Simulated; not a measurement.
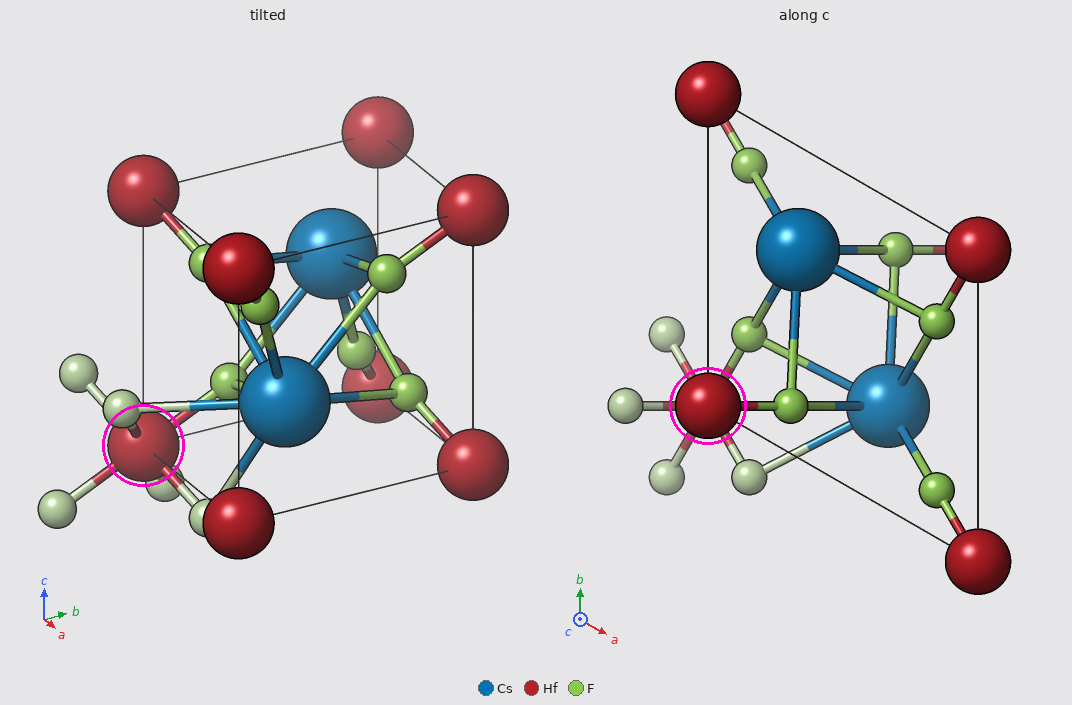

Drawn in the ball-and-stick manner and seen slightly off an axis and along the c axis. The parallelepiped is the conventional unit cell. The neighbours of the ringed atom that lie outside the box are added in fainter colours.

The cell is given by a = 6.320 Å, b = 6.320 Å, c = 4.887 Å, α = 90.00°, β = 90.00°, γ = 120.00°.

Work out the formula from the picture.

Answer. Cs₂HfF₆. The cell holds 2 Cs, 1 Hf, 6 F, counting shared atoms by their share.

Look at the ringed atom: what is it and what does it bond to?

Answer. It is the only hafnium atom in the cell, bonded to six F in an octahedral arrangement at about 2.0 Å.

Determine the space group.

Answer. P-3m1 (No. 164), with Cs on 2d, Hf on 1a and F on 6i.

Describe the bonded network.

Answer. With all bonds counted the structure is a three-dimensional framework. Leaving out the bonds to Cs, what remains is separate HfF6 groups.

The structure comes from a structure listed in the Materials Project. It is drawn as it came out of a relaxation with the program, DFT, r2SCAN+rVV10, plane waves, PAW.

The r2SCAN+rVV10 relaxation behind this (9 atoms in its input) needed 69 s (wall time) on 4 threads of Arm Neoverse V2, with a peak memory of 1.3 GiB. Launch command: `dft run input.yaml --threads 4 --pin off --max-ram 4608MiB --backend cpu --events-out ev --progress --plain --runs-dir out`. The host was shared with other jobs. The program was a development build.
